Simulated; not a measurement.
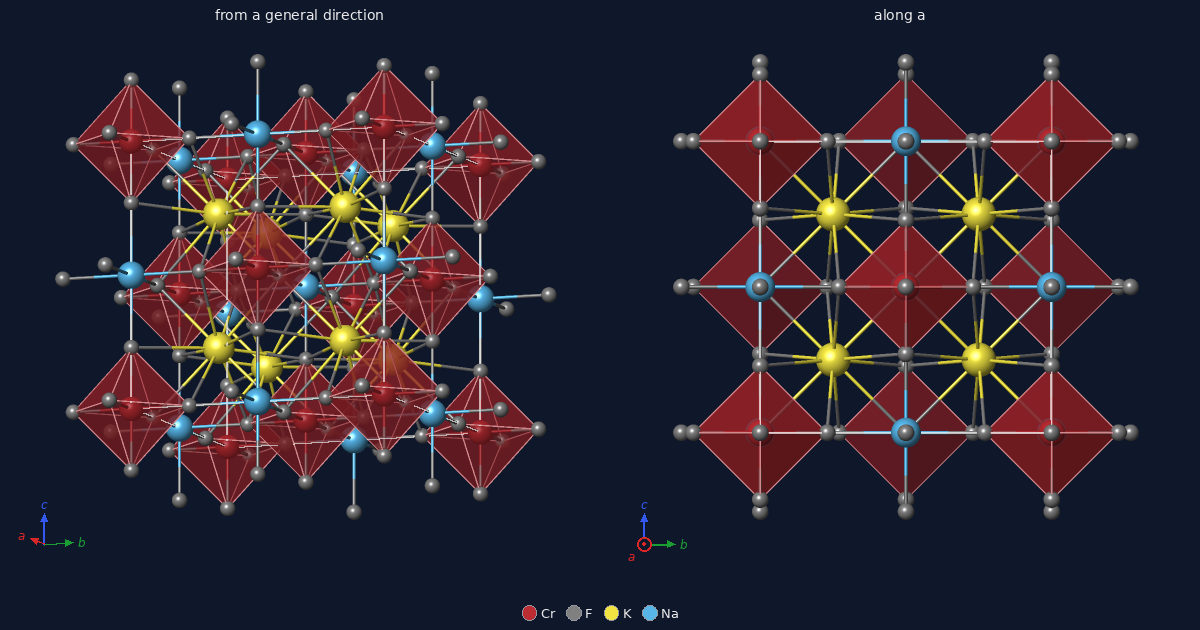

Polyhedral representation of a periodic structure, projected from a general direction and along the a axis. Atoms at the boundary of the conventional unit cell (the box) are drawn once for each face, edge or corner they touch. A few atoms beyond the faces are included.

The composition is K2NaCrF6.

**Which textbook structure type do you recognise?**

Double perovskite (elpasolite, K₂NaAlF₆ type).

**Give the coordination environment of K.**

Twelve F in a cuboctahedral arrangement.

**To which atoms is each Na bonded?**

Each Na has six F in an octahedral arrangement.

Note that this is a measured structure from the Crystallography Open Database, scaled to 98.1 % of the listed volume, and that it hasn't been relaxed. A calculation with the program used it as input.

At this level of theory the cell isn't at rest (compressed, at 5 GPa), so its distances can differ from those at equilibrium, the more so the softer the solid.

Cost: the run behind this (10 atoms in its input) took 62 s (wall time) on one thread (processor not recorded). The program was a development build.
